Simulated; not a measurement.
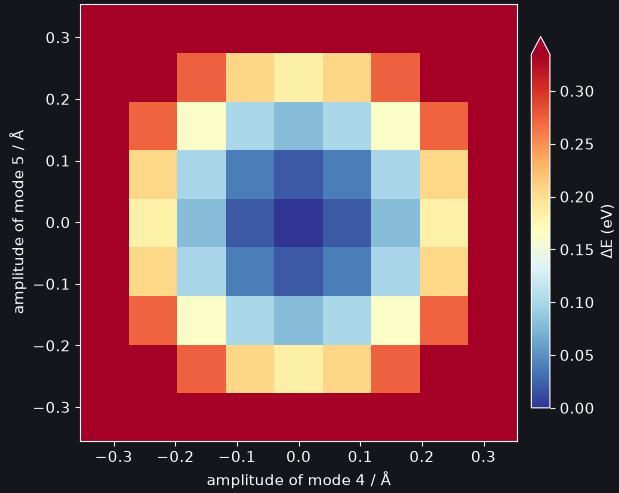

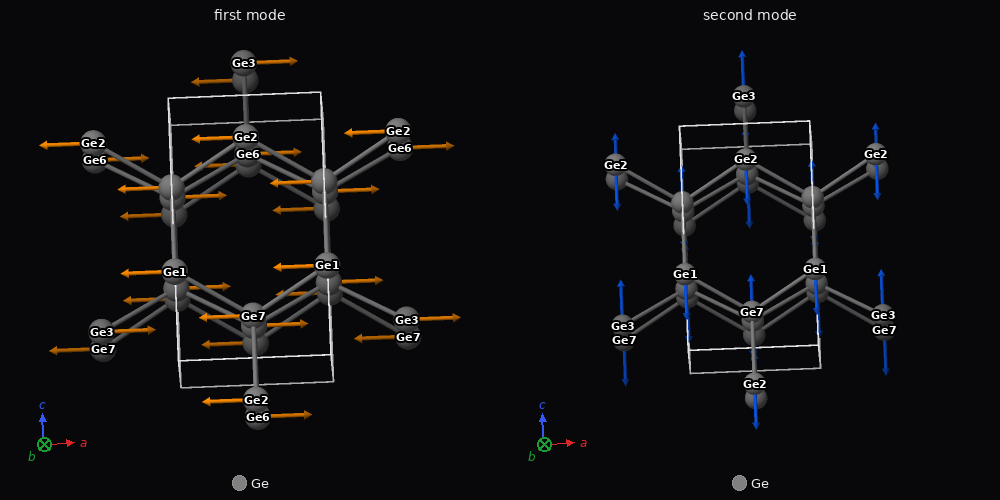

Energy landscape of Ge (P6_3/mmc, No. 194; 8 atoms in the cell). The energy is mapped over two normal modes frozen in (zone-centre modes of the 8-atom cell of this scan, which folds in the wave vector (0, 1/2, 0) of the primitive cell). Coordinates scanned: (1) amplitude of mode 4 (53 cm⁻¹), largest displacement; (2) amplitude of mode 5 (53 cm⁻¹), largest displacement. Nothing is relaxed (the cell and all other modes fixed). Grid: 9 × 9 points; 25 points were computed and 56 follow by symmetry. Points are written as (first, second). Energies: eV per cell, counted from the lowest grid point. 44 points of the grid have a gap on the k-mesh. The calculation used DFT PBE, scalar-relativistic, plane waves, PAW. Settings: cutoff 420 eV, k-mesh 10×6×6 in the order of the run's cell vectors, gaussian smearing 0.15 eV, no spin polarisation.

Drawn: one coloured cell a grid point, one colour for all values above the top of the scale. The second picture is the structure at the lowest point

Q: Summarise what can be read from the map.

A: The lowest grid point is at (0.000 Å, 0.000 Å). It is the only kind of minimum in the scanned range. The highest grid point, (−0.315 Å, −0.315 Å), lies 0.717 eV above the lowest.

The input of one point:

```yaml
crystal:
  lattice:
    - [-4.0584862901, 0.0, 0.0]
    - [0.0, 0.0, -6.69306475]
    - [1.0e-10, -7.0295044562, 0.0]
  atoms:
    - { symbol: Ge, position: [0.0, 0.9372088633, 0.3333333333] }
    - { symbol: Ge, position: [0.5, 0.9372088633, 0.8333333333] }
    - { symbol: Ge, position: [0.5, 0.4372088633, 0.1666666667] }
    - { symbol: Ge, position: [0.0, 0.4372088633, 0.6666666667] }
    - { symbol: Ge, position: [0.0, 0.5627911367, 0.3333333333] }
    - { symbol: Ge, position: [0.5, 0.5627911367, 0.8333333333] }
    - { symbol: Ge, position: [0.5, 0.0627911367, 0.1666666667] }
    - { symbol: Ge, position: [0.0, 0.0627911367, 0.6666666667] }
basis:
  ecutwfc: 420
kpoints:
  mp_grid: { grid: [10, 6, 6] }
hamiltonian:
  xc: pbe
  pseudopotentials: { kind: paw, paw: { folder: soft_1 } }
scf:
  occupations: { method: gaussian, width: 0.15 }
output:
  forces: true
  stress: true
  eigenvalues: true
  write_density: true
  write_potential: true
  elf: true
  volumetric_format: npy
```

The whole map (25 points run) took 21 min on 4 threads of Arm Neoverse V1, on a shared host.
